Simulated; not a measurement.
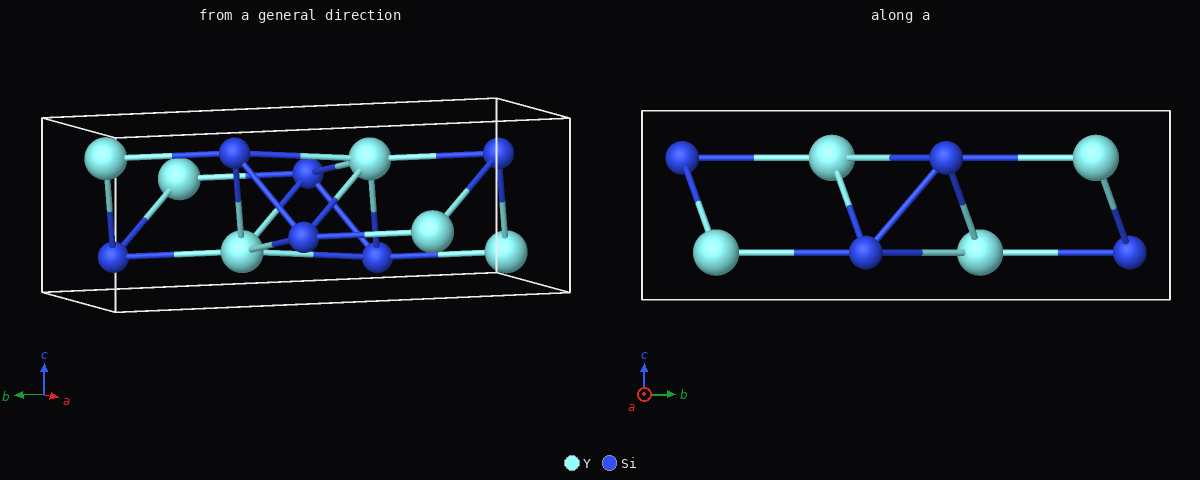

We look at a ball-and-stick model of the crystal from a general direction and along the a axis. The wireframe shows the conventional unit cell.

Cell constants: a = 4.276 Å, b = 10.558 Å, c = 3.786 Å, α = 90.00°, β = 90.00°, γ = 90.00°.

What is the formula unit?

Answer. YSi. The cell holds 4 Y, 4 Si, counting shared atoms by their share.

What lattice type does the structure have?

Answer. Base-centred orthorhombic.

Identify the space group.

Answer. Cmcm (No. 63), with Y on 4c and Si on 4c.

The model was built from a structure listed in the Materials Project. It was relaxed with DFT PBEsol, scalar-relativistic, plane waves, PAW under a constraint or pressure on the cell, so some stress remains.

Timing: the PBEsol cell relaxation behind this (8 atoms in its input) took 2.6 min on one thread of Arm Neoverse V2, with a peak memory of 0.75 GiB. The host was shared, and the program was a development build.
